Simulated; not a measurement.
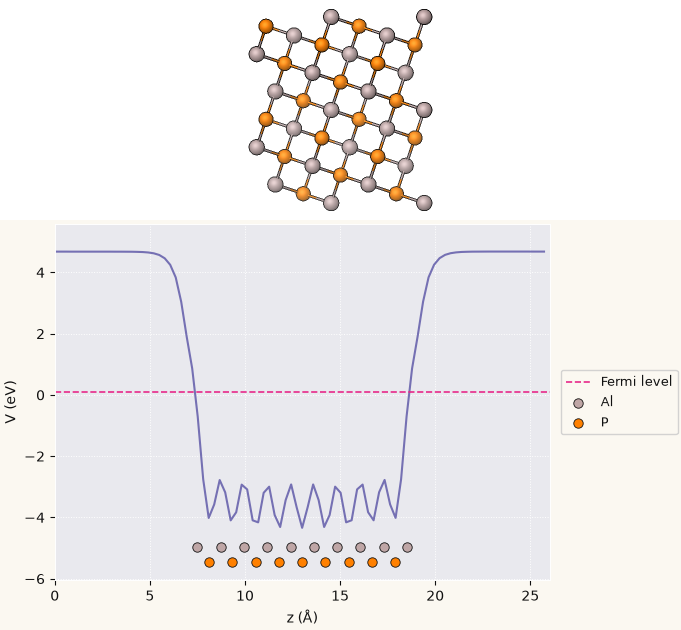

Write a caption with the findings.

Plane-averaged electrostatic potential energy of an electron across the slab; circles at the bottom mark the heights of the atoms. The structure is drawn too. System: a (210) slab cut from AlP (F-43m), unrelaxed, of composition Al$_{10}$P$_{9}$ (not the bulk's), ended by Al planes, 19 atoms in the cell. Computed with an electronic-structure code: DFT PBEsol, scalar-relativistic, plane waves, PAW, no spin polarisation, 6×5×1 k mesh, 420 eV cutoff, Gaussian smearing of 0.05 eV.

The work function is 4.60 eV, the same on both faces. The two vacuum levels agree, so the slab has no net dipole along its normal. The outermost atoms are 11.0 Å apart, which leaves 15.0 Å of vacuum in a cell 26.0 Å high.

The atoms aren't at rest in this cell (largest force 1.1 eV/Å), so the relaxed material can differ.

Timing: the PBEsol single point behind this (19 atoms in its input) took 62 s on 2 threads (processor not recorded). The program was a development build.
